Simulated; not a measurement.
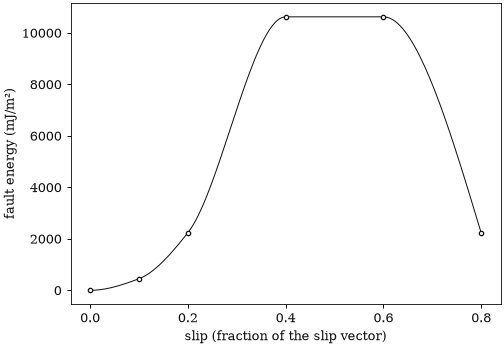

Plotted: fault energy against slip.

Calculation: rigid slide of a crystal across a plane by tilting cell vector c, one fault a cell, unrelaxed, by plane-wave density functional theory with PAW datasets, free energies less that of the undisturbed cell; scalar-relativistic. Level: r2SCAN, no spin polarisation.

**For which of these solids was it computed?**
A. Sn, I4/mmm (No. 139), 27.3 Å³/atom
B. WC, Fm-3m (No. 225), 10.4 Å³/atom
C. Ti₂AlC, P6_3/mmc (No. 194), 13.9 Å³/atom
D. AlNi₂, P-3m1 (No. 164), 11.2 Å³/atom

D, AlNi₂: fault energy from 0.0 mJ/m² to 10625.6 mJ/m². The others give: WC, fault energy from 0.0 mJ/m² to 6889.6 mJ/m²; Ti₂AlC, fault energy from 0.0 mJ/m² to 1662.6 mJ/m²; Sn, fault energy from 0.0 mJ/m² to 142.5 mJ/m².

For AlNi₂, limits of the calculation: atoms far too close at some points of the scan; no spin polarisation, a magnetic state may lie lower.

For WC, limits of the calculation: atoms far too close at some points of the scan.

Run times: 22 of the runs behind this (r2SCAN single point; inputs of 4 to 12 atoms) needed 14 s to 5.5 min of wall time each (median 95 s), on 2 threads of various AMD EPYC and Intel Xeon processors. The hosts were shared, so the times are rough. The program was a development build.
